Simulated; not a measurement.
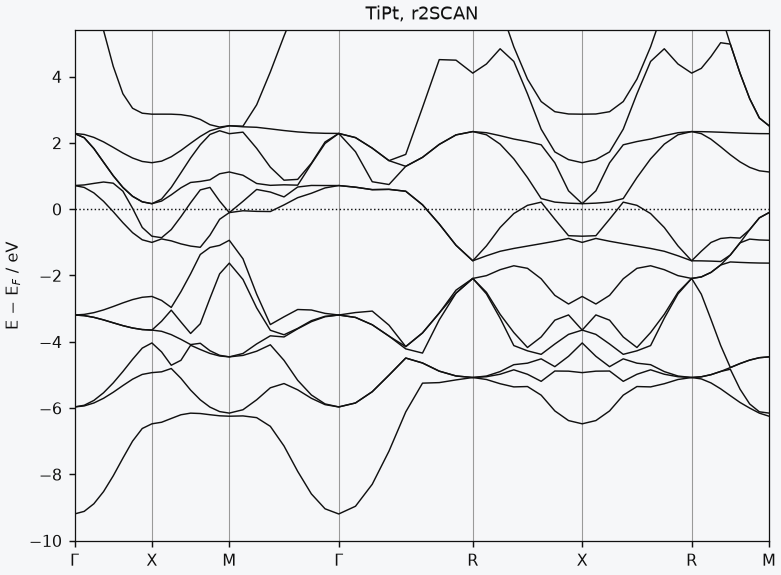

Describe the figure.

Band structure of TiPt, space group Pm-3m, 2 atoms in the cell. Level of theory: DFT, r2SCAN, all-electron PAW with datasets made for the crystal, scalar-relativistic, no spin polarisation, 11×11×11 k mesh, 260 eV cutoff, Fermi-Dirac smearing of 0.05 eV. Energies are counted from the Fermi level. The path runs straight from each named point to the next.

A metal: 2 bands cross the Fermi level along this path. At R the nearest levels lie 1.56 eV below and 2.34 eV above the Fermi level.

Spin-orbit coupling is left out, which matters for Pt.

Run time: the run behind this (2 atoms in its input) needed 24 s (wall time) on one thread (processor not recorded). The program was a development build.
